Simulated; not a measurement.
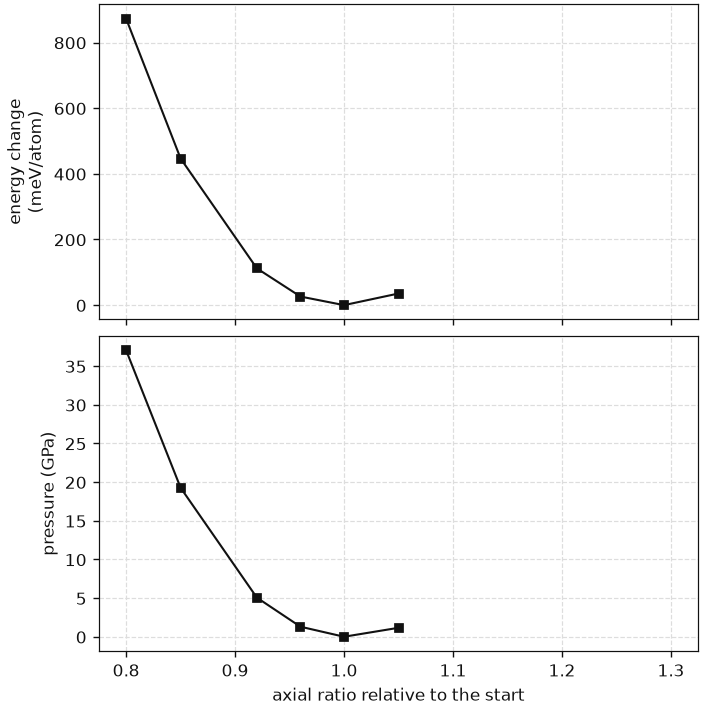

The plot gives the computed energy change and pressure against relative axial ratio for C, space group P6_3/mmc (No. 194).

The given structure:
```
CELL_PARAMETERS angstrom
2.49881 0.00000 0.00000
-1.24941 2.16404 0.00000
0.00000 0.00000 4.16084
ATOMIC_POSITIONS crystal
C 0.33333 0.66667 0.06280
C 0.66667 0.33333 0.56280
C 0.33333 0.66667 0.43720
C 0.66667 0.33333 0.93720
```

Computed with an electronic-structure code: deformation of a crystal at fixed volume, lengths along the axis scaled against those across it, fractional coordinates fixed, by plane-wave density functional theory with PAW datasets, free energies less that of the undisturbed cell, pressure positive in compression; scalar-relativistic. Level: PBEsol, no spin polarisation.

- wave cutoff: 420 eV
- k mesh: 12×12×6
- occupations: Gaussian
- smearing width: 0.05 eV
- k shift: (0, 0, 0) (mesh steps)
- start: relaxed
- path: axial
- axis direction: (0, 0, 1) (Cartesian unit vector)

The points at relative axial ratio 1.10, 1.20 and 1.30 are left out of the plot. What values does the calculation give there?

```csv
axial ratio relative to the start,energy change (meV/atom),pressure (GPa)
1.10,132,4.7
1.20,461,17.0
1.30,911,33.9
```

Caveats: gap closes along the scan on a mesh chosen for the insulator; the atomic fractions, and in a volume scan the shape, are frozen while scaling, which makes layered, chain and framework solids too stiff.

Time and hardware: 9 of the runs behind this (PBEsol single point; inputs of 4 atoms) needed 1.2 to 1.8 s of wall time each (median 1.3 s), on one thread of Intel Xeon Platinum 8259CL (Skylake/Cascade Lake). Launch command: `dft run input.yaml --threads 1 --pin off --max-ram 2560MiB --backend cpu --events-out ev --progress --plain --runs-dir out`. The hosts were shared, so the times are rough. The program was a development build.
